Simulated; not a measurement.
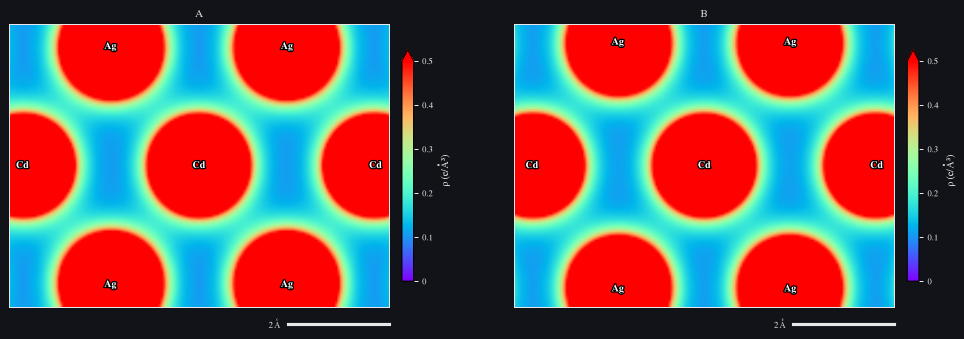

CdAg. The valence electron density of two cells that differ in size and shape, on the (101̄) plane of each (indices in the axes of the calculation cell), at one length scale and on one colour scale; one has 19.3 and the other 20.4 Å³ an atom.

Space group P4/mmm; computed without spin polarisation.

Theory: DFT r2SCAN, scalar-relativistic, plane waves, PAW.

The density is the valence pseudo-density of a PAW calculation; it isn't the true density close to the nuclei.

The larger cell:

```cif
data_structure
_symmetry_space_group_name_H-M 'P 1'
_symmetry_Int_Tables_number 1
_cell_length_a 3.4133
_cell_length_b 3.4133
_cell_length_c 3.4965
_cell_angle_alpha 90.000
_cell_angle_beta 90.000
_cell_angle_gamma 90.000
_cell_volume 40.74
loop_
_atom_site_label
_atom_site_type_symbol
_atom_site_fract_x
_atom_site_fract_y
_atom_site_fract_z
_atom_site_occupancy
Cd1 Cd 0.50000 0.50000 0.50000 1
Ag1 Ag 0.00000 0.00000 0.00000 1
```

The smaller cell: a = 3.497 Å, b = 3.497 Å, c = 3.163 Å, α = 90.00°, β = 90.00°, γ = 90.00°.

### Which is the denser cell? Describe the effect of the change.

Panel A is the smaller cell, by 5 % in volume. From the larger cell to the smaller, Cd–Ag goes from 2.98 to 2.94 Å, and the density at its midpoint from 0.18 to 0.19 e/Å³; the pressure goes from −6 to −2.5 GPa.

Two timed runs behind this (r2SCAN single point; inputs of 2 atoms) took 44 s of wall time each, on one thread of Arm Neoverse V1. Launch command: `dft run input.yaml --threads 1 --pin off --max-ram 2560MiB --backend cpu --events-out ev --progress --plain --runs-dir out`. The hosts were shared, and the program was a development build.
